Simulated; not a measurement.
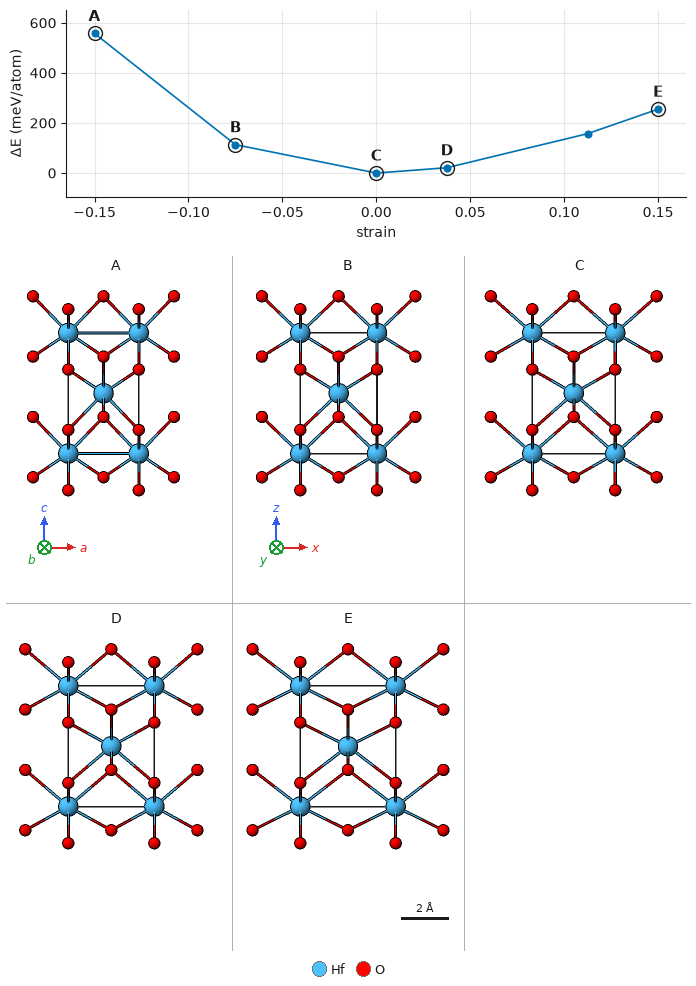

Energy scan for solid HfO2 (P4_2/nmc), in which the cell is strained along x alone, with the atoms kept at their fractional coordinates. x, y and z are the Cartesian axes of the input. The lettered frames are marked on the plot. Style: ball-and-stick. Shown: the cell of the calculation, along the b axis.

The calculation used DFT r2SCAN, scalar-relativistic, plane waves, PAW. (plane-wave cutoff 500 eV; k-point mesh 6 × 6 × 6; occupations gaussian; smearing width 0.05 eV; no spin polarisation). Energies (free energies at the smearing named) are counted from the relaxed crystal.

Read off the main features of the energy profile.

The lowest computed point lies at the strain 0.00 (0 meV/atom). The end points stand at 558 meV/atom (−0.15) and 255 meV/atom (0.15). The distortion takes the space group from P4_2/nmc to Pmmn. At the strain −0.15 the cell of the drawing goes a 3.577 → 3.040 Å.

Timing: 6 of the runs behind this (r2SCAN single point; inputs of 6 atoms) took 12 to 51 s of wall time each (median 43 s), on 1 to 2 threads of Intel Xeon Platinum 8259CL (Skylake/Cascade Lake) or Intel Xeon at 2.5 GHz (Skylake/Cascade Lake). The hosts were shared with other jobs. The program was a development build.
